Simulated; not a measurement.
**LiBe16Se16 (cell with a defect): density, localisation and related maps**

Input file:

```
crystal:
  lattice:
    - [-5.1287175262, -5.1287175262, -5.1287175262]
    - [-5.1287175262, 5.1287175262, 5.1287175262]
    - [5.1287175262, 5.1287175262, -5.1287175262]
  atoms:
    - { symbol: Be, position: [0.75, 0.0, 0.25], spin: 0.091 }
    - { symbol: Be, position: [0.5, 0.0, 0.5] }
    - { symbol: Be, position: [0.25, 0.0, 0.75], spin: 0.091 }
    - { symbol: Be, position: [0.75, 0.5, 0.75] }
    - { symbol: Be, position: [0.75, 0.25, 0.0], spin: 0.091 }
    - { symbol: Be, position: [0.5, 0.25, 0.25], spin: 0.091 }
    - { symbol: Be, position: [0.25, 0.25, 0.5] }
    - { symbol: Be, position: [0.0, 0.25, 0.75] }
    - { symbol: Be, position: [0.0, 0.0, 0.0] }
    - { symbol: Be, position: [0.75, 0.75, 0.5] }
    - { symbol: Be, position: [0.5, 0.75, 0.75], spin: 0.091 }
    - { symbol: Be, position: [0.5, 0.5, 0.0] }
    - { symbol: Be, position: [0.25, 0.5, 0.25] }
    - { symbol: Be, position: [0.0, 0.5, 0.5] }
    - { symbol: Be, position: [0.25, 0.75, 0.0], spin: 0.091 }
    - { symbol: Be, position: [0.0, 0.75, 0.25] }
    - { symbol: Se, position: [0.5, 0.0, 0.25], spin: 0.091 }
    - { symbol: Se, position: [0.25, 0.0, 0.5] }
    - { symbol: Se, position: [0.0, 0.0, 0.75] }
    - { symbol: Se, position: [0.5, 0.5, 0.75] }
    - { symbol: Se, position: [0.5, 0.25, 0.0], spin: 0.091 }
    - { symbol: Se, position: [0.25, 0.25, 0.25] }
    - { symbol: Se, position: [0.0, 0.25, 0.5] }
    - { symbol: Se, position: [0.75, 0.25, 0.75] }
    - { symbol: Se, position: [0.75, 0.0, 0.0], spin: 0.091 }
    - { symbol: Se, position: [0.5, 0.75, 0.5] }
    - { symbol: Se, position: [0.25, 0.75, 0.75], spin: 0.091 }
    - { symbol: Se, position: [0.25, 0.5, 0.0] }
    - { symbol: Se, position: [0.0, 0.5, 0.25] }
    - { symbol: Se, position: [0.75, 0.5, 0.5] }
    - { symbol: Se, position: [0.0, 0.75, 0.0] }
    - { symbol: Se, position: [0.75, 0.75, 0.25] }
    - { symbol: Li, position: [0.5, 0.0, 0.0], spin: 0.091 }
  host:
    lattice:
      - [0.0, 2.5643587631, 2.5643587631]
      - [2.5643587631, 0.0, 2.5643587631]
      - [2.5643587631, 2.5643587631, 0.0]
    atoms:
      - { symbol: Be, position: [0.0, 0.0, 0.0] }
      - { symbol: Se, position: [0.25, 0.25, 0.25] }
basis:
  ecutwfc: 420
  xc_grid: 2
kpoints:
  mp_grid: { grid: [2, 2, 2], shift: [0.5, 0.5, 0.5] }
hamiltonian:
  xc: pbesol
scf:
  occupations: { method: gaussian, width: 0.01 }
output:
  forces: true
  stress: false
  eigenvalues: true
  populations: true
  charged_corrections:
    defect_position: [0.5, 0.0, 0.0]
    epsilon: [[7.7419, 0.0, 0.0], [0.0, 7.7419, 0.0], [0.0, 0.0, 7.7419]]
  write_density: true
  write_potential: true
  elf: true
  volumetric_format: npy
magnetization:
  spin_polarized: true
relax:
  adjacent_minimum: "off"
  f_tol: 0.025
  max_steps: 45
```

Run with:

```sh
dft run input.yaml --threads 4 --pin off --max-ram 6144MiB --backend cpu --events-out ev --progress --plain --runs-dir out
```

The fields are those of the relaxed geometry.

Spin-polarised.

These are results of DFT PBEsol, scalar-relativistic, plane waves, PAW, not measurements.

In a PAW calculation such maps are meaningful between the atoms, not at the nuclei.

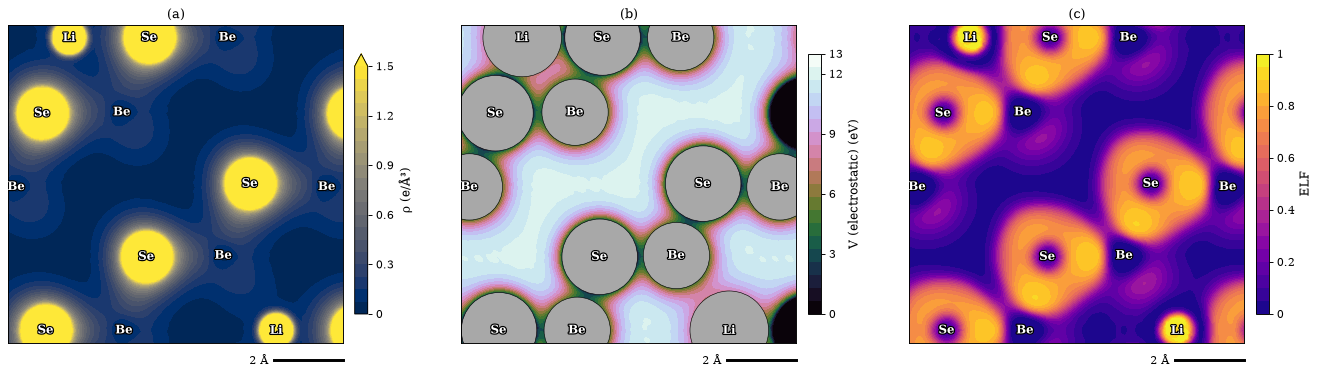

Figure 1. (a) valence pseudo-density; (b) electrostatic potential (local pseudopotential plus Hartree) felt by an electron; (c) ELF on the (11̄0) plane of the calculation cell. Grey discs cover the atomic cores in the potential map.

> Read the bonding off the picture.

The section cuts through Be, Se and Li sites.
Be–Se (2.20 Å): ρ is about 0.62 e/Å³ halfway; the ELF peaks at about 0.90 between the atoms.
Li–Se (2.30 Å): ρ is about 0.38 e/Å³ halfway; the ELF is about 0.65 at the midpoint.
Be–Se (2.24 Å): ρ is about 0.56 e/Å³ halfway; the ELF peaks at about 0.90 between the atoms.
Be–Se (2.28 Å): ρ at the midpoint is about 0.54 e/Å³; the ELF peaks at about 0.90 between the atoms.
Between the atoms the lowest density in this plane is 0.02 e/Å³.
The features right at Li lie inside the PAW spheres, where the map follows smoothed inner orbitals and isn't to be read closely.
Outside the cores the potential energy rises away from the atoms and is highest about 2.1 Å from the nearest atoms; its zero is arbitrary.

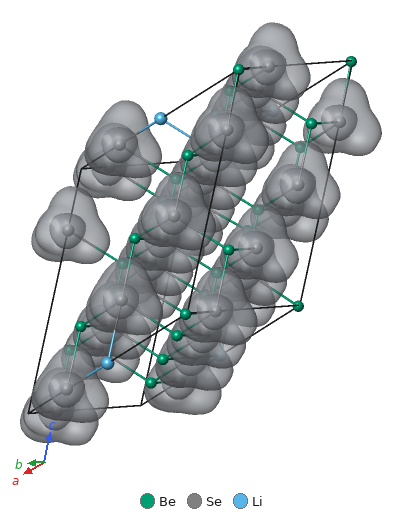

Figure 2. Isosurface of the electron localisation function at 0.7 (grey), seen at an oblique angle. Only the valence region is drawn (cores and ρ < 0.01 e/Å³ removed). Sticks mark near contacts.

> Identify the bonds, lone pairs and shells in this picture.

The ELF exceeds this value in 16 regions wrapped around Se (the valence shell of each), counted in one cell of 33 atoms. Regions shared between cells count once.

> Does the calculation give a band gap?

It has no gap at the Fermi level at this level of theory.

The PBEsol relaxation behind this (33 atoms in its input) took 93 s (wall time) on 4 threads of Arm Neoverse V1, with a peak memory of 2 GiB. The machine was shared, so the time is rough. The program was a development build.
